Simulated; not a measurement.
```
CELL_PARAMETERS angstrom
6.85500 0.00000 0.00000
0.00000 6.85500 0.00000
0.00000 0.00000 6.85500
ATOMIC_POSITIONS crystal
Rb 0.00000 0.00000 0.00000
Rb 0.50000 0.50000 0.00000
Rb 0.50000 0.00000 0.50000
Rb 0.00000 0.50000 0.50000
Br 0.50000 0.00000 0.00000
Br 0.00000 0.50000 0.00000
Br 0.00000 0.00000 0.50000
Br 0.50000 0.50000 0.50000
```

Space group Fm-3m.

Theory: DFT, PBEsol, PAW with the program's default frozen-core files, scalar-relativistic.

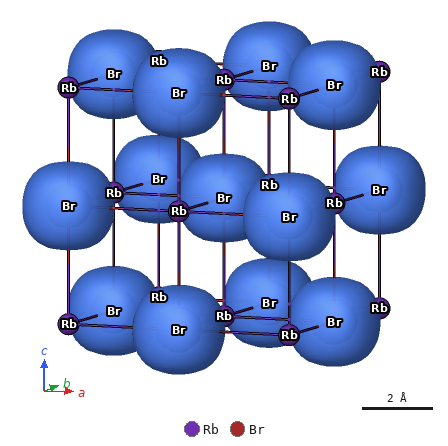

RbBr. Isosurface of the electron localisation function at 0.75 (blue), seen slightly off an axis. Core shells and regions of very low density are left out. Sticks mark near contacts.

In a PAW calculation such maps are meaningful between the atoms, not at the nuclei.

> Where are the electrons localised?

At this value the surface marks out four regions wrapped around Br (the valence shell of each), counted in one cell of 8 atoms. Any copies at cell faces, edges or corners count once.

Values along the shortest contacts:
Rb–Br (3.43 Å): the ELF is about 0.10 at the midpoint; a largely ionic contact.

> Does the calculation make it a metal, or give it a gap?

It is gapped, with a Kohn–Sham gap of 4.2 eV on the k-point mesh, an upper bound to the gap of this method.

The run behind this (2 atoms in its input) took 4.3 s of wall time on one thread of Arm Neoverse V1, with a peak memory of 0.35 GiB. Command: `dft run input.yaml --threads 1 --pin off --max-ram 2048MiB --backend cpu --events-out ev --progress --plain --runs-dir out`. The host was shared, so the time is rough. The program was a development build.
